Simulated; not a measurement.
System MgSiP₂ (space group I-42d, No. 122); source of the atomic positions: the geometry relaxed with DFT, r2SCAN, plane waves, PAW.

```
Mg Si P
1.0
     5.72043    0.00000    0.00000
     0.00000    5.72043    0.00000
     0.00000    0.00000   10.19892
Mg Si P
4 4 8
Direct
  0.50000 0.50000 0.00000
  0.50000 0.00000 0.25000
  0.00000 0.00000 0.50000
  0.00000 0.50000 0.75000
  0.00000 0.00000 0.00000
  0.00000 0.50000 0.25000
  0.50000 0.50000 0.50000
  0.50000 0.00000 0.75000
  0.75000 0.29271 0.37500
  0.79271 0.75000 0.12500
  0.20729 0.25000 0.12500
  0.25000 0.70729 0.37500
  0.25000 0.79271 0.87500
  0.29271 0.25000 0.62500
  0.70729 0.75000 0.62500
  0.75000 0.20729 0.87500
```

Bonds are taken as P–Si below 2.5 Å; Mg is left out of the net, as the electropositive filling of the structure; no other contact counts. The graph is simplified in the usual way: terminal and isolated atoms are pruned, two-connected atoms become edges.

Derive the underlying net.

The result is a uninodal 4-connected, three-periodic net: Si is a 4-connected node. P becomes part of the edges. It is the dia net, known from diamond, zinc blende and cristobalite. It is a single net, without interpenetration.

| node | links | point symbol | coordination sequence |
| --- | --- | --- | --- |
| Si | 4 | 6^6 | 4 12 24 42 64 |

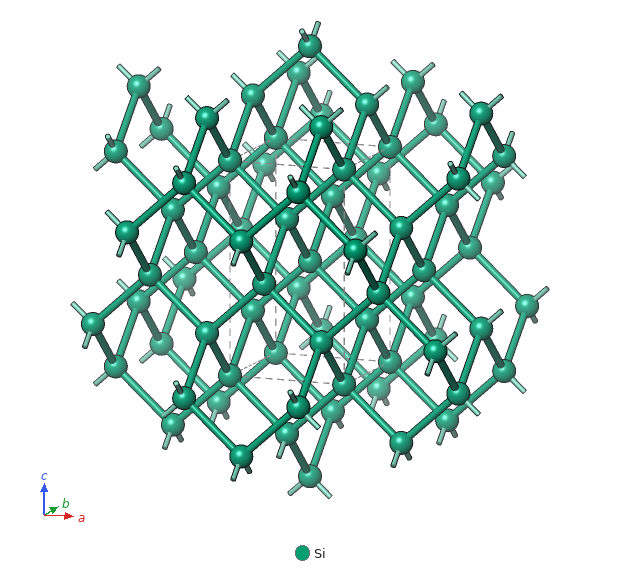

Nodes are coloured by topological kind. Edges to nodes outside the piece are drawn as stubs.

Time and hardware: the r2SCAN relaxation behind this (8 atoms in its input) took 33 s of wall time on 2 threads of AMD EPYC 7R13 (Zen 3), with a peak memory of 1 GiB. Launch command: `dft run input.yaml --threads 2 --pin off --max-ram 29491MiB --backend cpu --events-out ev --progress --plain --runs-dir out`. The host was shared with other jobs. The program was a development build.
